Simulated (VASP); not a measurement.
Geometry relaxation, with input and output: TiO (part 2 of 3)

Continued. System: TiO (Pm-3m, 6 atoms in the cell). Method: Kohn-Sham DFT of a periodic cell, PBEsol, VASP PAW PBE potentials, recommended, no spin polarisation (VASP 6.6.1); cutoff 600 eV, 10×10×10 k-mesh, Gaussian smearing of 0.1 eV. The structure derives from a Materials Project entry.

Geometry of the input (Å; fractional positions):
```
4.0867  0.0000  0.0000
0.0000  4.0867  0.0000
0.0000  0.0000  4.0867
Ti 0.5000  0.5000  0.0000
Ti 0.0000  0.5000  0.5000
Ti 0.5000  0.0000  0.5000
O  0.0000  0.5000  0.0000
O  0.5000  0.0000  0.0000
O  0.0000  0.0000  0.5000
```

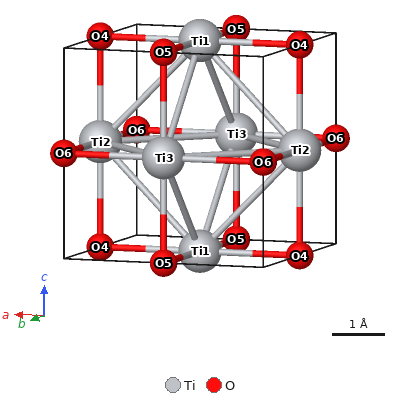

*The starting structure (ball-and-stick view of the cell of the calculation, seen at an oblique angle; atoms are numbered from 1 in the order of the input).*

## Parts of OUTCAR, continued
```
 Following reciprocal coordinates:
            Coordinates               Weight
  0.000000  0.000000  0.000000      1.000000
  0.100000  0.000000  0.000000      6.000000
  0.200000  0.000000  0.000000      6.000000
  0.300000  0.000000  0.000000      6.000000
  0.400000  0.000000  0.000000      6.000000
  0.500000  0.000000  0.000000      3.000000
  0.100000  0.100000  0.000000     12.000000
  0.200000  0.100000  0.000000     24.000000
  0.300000  0.100000  0.000000     24.000000
  0.400000  0.100000  0.000000     24.000000
  0.500000  0.100000  0.000000     12.000000
  0.200000  0.200000  0.000000     12.000000
  0.300000  0.200000  0.000000     24.000000
  0.400000  0.200000  0.000000     24.000000
  0.500000  0.200000  0.000000     12.000000
  0.300000  0.300000  0.000000     12.000000
  0.400000  0.300000  0.000000     24.000000
  0.500000  0.300000  0.000000     12.000000
  0.400000  0.400000  0.000000     12.000000
  0.500000  0.400000  0.000000     12.000000
  0.500000  0.500000  0.000000      3.000000
  0.100000  0.100000  0.100000      8.000000
  0.200000  0.100000  0.100000     24.000000
  0.300000  0.100000  0.100000     24.000000
 [... further k-points ...]
   k-points           NKPTS =     56   k-points in BZ     NKDIM =     56   number of bands    NBANDS=     32
   number of dos      NEDOS =    301   number of ions     NIONS =      6
   total plane-waves  NPLWV =  46656
   dimension x,y,z NGX =    36 NGY =   36 NGZ =   36
   dimension x,y,z NGXF=    72 NGYF=   72 NGZF=   72
   ions per type =               3   3
   NGX,Y,Z   is equivalent  to a cutoff of  14.64, 14.64, 14.64 a.u.
   NGXF,Y,Z  is equivalent  to a cutoff of  29.29, 29.29, 29.29 a.u.
 SYSTEM =  unknown system
   PREC   = accura    normal or accurate (medium, high low for compatibility)
   ISTART =      0    job   : 0-new  1-cont  2-samecut
   ICHARG =      2    charge: 1-file 2-atom 10-const
   ISPIN  =      1    spin polarized calculation?
   LNONCOLLINEAR =      F non collinear calculations
   LSORBIT =      F    spin-orbit coupling
   LASPH  =      T    aspherical Exc in radial PAW
   ENCUT  =  600.0 eV  44.10 Ry    6.64 a.u.   8.16  8.16  8.16*2*pi/ulx,y,z
   NELM   =     60;   NELMIN=  2; NELMDL= -5     # of ELM steps
   EDIFF  = 0.1E-06   stopping-criterion for ELM
   LREAL  =      F    real-space projection
   EDIFFG = -.5E-02   stopping-criterion for IOM
   NSW    =     90    number of steps for IOM
   IBRION =      2    ionic relax: 0-MD 1-quasi-New 2-CG
   NFREE  =      1    steps in history (QN), initial steepest desc. (CG)
   ISIF   =      3    stress and relaxation
   ISYM   =      2    0-nonsym 1-usesym 2-fastsym
   POTIM  = 0.5000    time-step for ionic-motion
   TEBEG  =    0.0;   TEEND  =   0.0 temperature during run
   PSTRESS=    0.0 pullay stress
   NELECT =      54.0000    total number of electrons
   NUPDOWN=      -1.0000    fix difference up-down
   EMIN   =  10.00;   EMAX   =-10.00  energy-range for DOS
   EFERMI =   0.00;   METHOD = LEGACY
   ISMEAR =     0;   SIGMA  =   0.10  broadening in eV -4-tet -1-fermi 0-gaus
   EFERMI_NEDOS =   21; number of points for ismear=-14 and -15
   IALGO  =     38    algorithm
   IMIX   =      4    mixing-type and parameters
     AMIX     =   0.40;   BMIX     =  1.00
     AMIX_MAG =   1.60;   BMIX_MAG =  1.00
  volume/ion in A,a.u.               =      11.38        76.76
  Fermi-wavevector in a.u.,A,eV,Ry     =   1.514154  2.861336 31.193567  2.292662
  Thomas-Fermi vector in A             =   2.623850
   LORBIT       =      0    0 simple, 1 ext, 2 COOP (PROOUT), +10 PAW based schemes
   GGA     = PS    functional components
   LHFCALC =     F    Hartree Fock is set to
   AEXX    =    0.0000 exact exchange contribution
   IVDW    =     0    specifies the selected vdW correction
   LEPSILON=     F    determine dielectric tensor
   LRPA    =     F    only Hartree local field effects (RPA)
 conjugate gradient relaxation of ions
 non-spin polarized calculation
 Gauss-broadening in eV      SIGMA  =   0.10
  energy-cutoff  :      600.00
  volume of cell :       68.25
 maximum number of plane-waves:      2301
 NGX is ok and might be reduce to    36
   NGX = 17   NGY = 17   NGZ = 17

--------------------------------------- Ionic step        1  -------------------------------------------

 number of electron      53.9999995 magnetization

 Free energy of the ion-electron system (eV)
  ---------------------------------------------------
  ext. energy  EPLUGINS =         0.00000000
  ---------------------------------------------------
  free energy    TOTEN  =       -55.95444656 eV

  energy without entropy =      -55.92807097  energy(sigma->0) =      -55.94125877

------------------------ aborting loop because EDIFF is reached ----------------------------------------

  FORCE on cell =-STRESS in cart. coord.  units (eV):
  Direction    XX          YY          ZZ          XY          YZ          ZX
  --------------------------------------------------------------------------------------
  -------------------------------------------------------------------------------------
  Total       -3.3289402     -3.3289402     -3.3289402     -0.0000000      0.0000000     -0.0000000
  in kB      -78.1463160    -78.1463160    -78.1463160     -0.0000000      0.0000000     -0.0000000
  external PRESSURE =     -78.1463160 kB  Pullay stress =       0.0000000 kB

 VOLUME and BASIS-vectors are now :
 -----------------------------------------------------------------------------
  energy-cutoff  :      600.00
  volume of cell :       68.25
      direct lattice vectors                 reciprocal lattice vectors
     4.086668000  0.000000000  0.000000000     0.244698126  0.000000000  0.000000000
     0.000000000  4.086668000  0.000000000     0.000000000  0.244698126  0.000000000
     0.000000000  0.000000000  4.086668000     0.000000000  0.000000000  0.244698126

 POSITION                                       TOTAL-FORCE (eV/Angst)
 -----------------------------------------------------------------------------------
      2.04333      2.04333      0.00000         0.000000      0.000000      0.000000
      0.00000      2.04333      2.04333         0.000000      0.000000      0.000000
      2.04333      0.00000      2.04333         0.000000      0.000000      0.000000
      0.00000      2.04333      0.00000         0.000000      0.000000      0.000000
      2.04333      0.00000      0.00000         0.000000      0.000000      0.000000
      0.00000      0.00000      2.04333         0.000000      0.000000      0.000000
 -----------------------------------------------------------------------------------
    total drift:                                0.000000      0.000000      0.000000

  FREE ENERGIE OF THE ION-ELECTRON SYSTEM (eV)
  ---------------------------------------------------
  free  energy   TOTEN  =       -55.9544465604 eV

  energy  without entropy=      -55.9280709704  energy(sigma->0) =      -55.94125877

--------------------------------------- Ionic step        2  -------------------------------------------

 number of electron      53.9999994 magnetization

------------------------ aborting loop because EDIFF is reached ----------------------------------------

  FORCE on cell =-STRESS in cart. coord.  units (eV):
  Direction    XX          YY          ZZ          XY          YZ          ZX
  --------------------------------------------------------------------------------------
  -------------------------------------------------------------------------------------
  Total        4.1842095      4.1842095      4.1842095     -0.0000000      0.0000000      0.0000000
  in kB      106.5526651    106.5526651    106.5526651     -0.0000000      0.0000000      0.0000000
  external PRESSURE =     106.5526651 kB  Pullay stress =       0.0000000 kB

 VOLUME and BASIS-vectors are now :
 -----------------------------------------------------------------------------
  energy-cutoff  :      600.00
  volume of cell :       62.92
      direct lattice vectors                 reciprocal lattice vectors
     3.977283623  0.000000000 -0.000000000     0.251427883  0.000000000  0.000000000
    -0.000000000  3.977283623  0.000000000    -0.000000000  0.251427883 -0.000000000
    -0.000000000  0.000000000  3.977283623     0.000000000 -0.000000000  0.251427883

 POSITION                                       TOTAL-FORCE (eV/Angst)
 -----------------------------------------------------------------------------------
      1.98864      1.98864      0.00000         0.000000      0.000000      0.000000
     -0.00000      1.98864      1.98864        -0.000000      0.000000     -0.000000
      1.98864      0.00000      1.98864        -0.000000      0.000000     -0.000000
     -0.00000      1.98864      0.00000         0.000000      0.000000     -0.000000
      1.98864      0.00000     -0.00000         0.000000      0.000000     -0.000000
     -0.00000      0.00000      1.98864         0.000000      0.000000     -0.000000
 -----------------------------------------------------------------------------------
    total drift:                                0.000000      0.000000      0.000000

  FREE ENERGIE OF THE ION-ELECTRON SYSTEM (eV)
  ---------------------------------------------------
  free  energy   TOTEN  =       -55.9292075993 eV

  energy  without entropy=      -55.9045005602  energy(sigma->0) =      -55.91685408

--------------------------------------- Ionic step        3  -------------------------------------------

 number of electron      53.9999997 magnetization

------------------------ aborting loop because EDIFF is reached ----------------------------------------

  FORCE on cell =-STRESS in cart. coord.  units (eV):
  Direction    XX          YY          ZZ          XY          YZ          ZX
  --------------------------------------------------------------------------------------
  -------------------------------------------------------------------------------------
  Total       -0.0313984     -0.0313984     -0.0313984      0.0000000     -0.0000000      0.0000000
  in kB       -0.7653306     -0.7653306     -0.7653306      0.0000000     -0.0000000      0.0000000
  external PRESSURE =      -0.7653306 kB  Pullay stress =       0.0000000 kB

 VOLUME and BASIS-vectors are now :
 -----------------------------------------------------------------------------
  energy-cutoff  :      600.00
  volume of cell :       65.73
      direct lattice vectors                 reciprocal lattice vectors
     4.035738730  0.000000000 -0.000000000     0.247786110  0.000000000  0.000000000
    -0.000000000  4.035738730  0.000000000    -0.000000000  0.247786110 -0.000000000
    -0.000000000  0.000000000  4.035738730     0.000000000 -0.000000000  0.247786110

 POSITION                                       TOTAL-FORCE (eV/Angst)
 -----------------------------------------------------------------------------------
      2.01787      2.01787      0.00000         0.000000      0.000000      0.000000
     -0.00000      2.01787      2.01787        -0.000000      0.000000      0.000000
      2.01787      0.00000      2.01787        -0.000000      0.000000      0.000000
     -0.00000      2.01787      0.00000         0.000000      0.000000      0.000000
      2.01787      0.00000     -0.00000         0.000000      0.000000      0.000000
     -0.00000      0.00000      2.01787         0.000000      0.000000      0.000000
 -----------------------------------------------------------------------------------
    total drift:                                0.000000      0.000000      0.000000

  FREE ENERGIE OF THE ION-ELECTRON SYSTEM (eV)
  ---------------------------------------------------
  free  energy   TOTEN  =       -56.0186619797 eV

  energy  without entropy=      -55.9931148628  energy(sigma->0) =      -56.00588842

--------------------------------------- Ionic step        4  -------------------------------------------

 number of electron      53.9999997 magnetization

------------------------ aborting loop because EDIFF is reached ----------------------------------------

  FORCE on cell =-STRESS in cart. coord.  units (eV):
  Direction    XX          YY          ZZ          XY          YZ          ZX
  --------------------------------------------------------------------------------------
  -------------------------------------------------------------------------------------
  Total        0.0394750      0.0394750      0.0394750      0.0000000     -0.0000000      0.0000000
  in kB        0.9629239      0.9629239      0.9629239      0.0000000     -0.0000000      0.0000000
  external PRESSURE =       0.9629239 kB  Pullay stress =       0.0000000 kB

 VOLUME and BASIS-vectors are now :
 -----------------------------------------------------------------------------
  energy-cutoff  :      600.00
  volume of cell :       65.68
      direct lattice vectors                 reciprocal lattice vectors
     4.034720144  0.000000000 -0.000000000     0.247848665  0.000000000  0.000000000
    -0.000000000  4.034720144  0.000000000    -0.000000000  0.247848665 -0.000000000
    -0.000000000  0.000000000  4.034720144     0.000000000 -0.000000000  0.247848665

 POSITION                                       TOTAL-FORCE (eV/Angst)
 -----------------------------------------------------------------------------------
      2.01736      2.01736      0.00000         0.000000      0.000000      0.000000
     -0.00000      2.01736      2.01736        -0.000000      0.000000      0.000000
      2.01736      0.00000      2.01736        -0.000000      0.000000      0.000000
     -0.00000      2.01736      0.00000         0.000000      0.000000      0.000000
      2.01736      0.00000     -0.00000         0.000000      0.000000      0.000000
     -0.00000      0.00000      2.01736         0.000000      0.000000      0.000000
 -----------------------------------------------------------------------------------
    total drift:                                0.000000      0.000000      0.000000

  FREE ENERGIE OF THE ION-ELECTRON SYSTEM (eV)
  ---------------------------------------------------
  free  energy   TOTEN  =       -56.0186580986 eV

  energy  without entropy=      -55.9931251568  energy(sigma->0) =      -56.00589163

--------------------------------------- Ionic step        5  -------------------------------------------

 number of electron      53.9999997 magnetization
```

Timing: the PBEsol cell relaxation behind this (6 atoms in its input) took 4.9 min of wall time on one MPI rank of Intel Xeon 6975P-C (Granite Rapids). Command: `mpirun -np 1 vasp_std > vasp.out`. The host was shared with other jobs, which can slow a run.
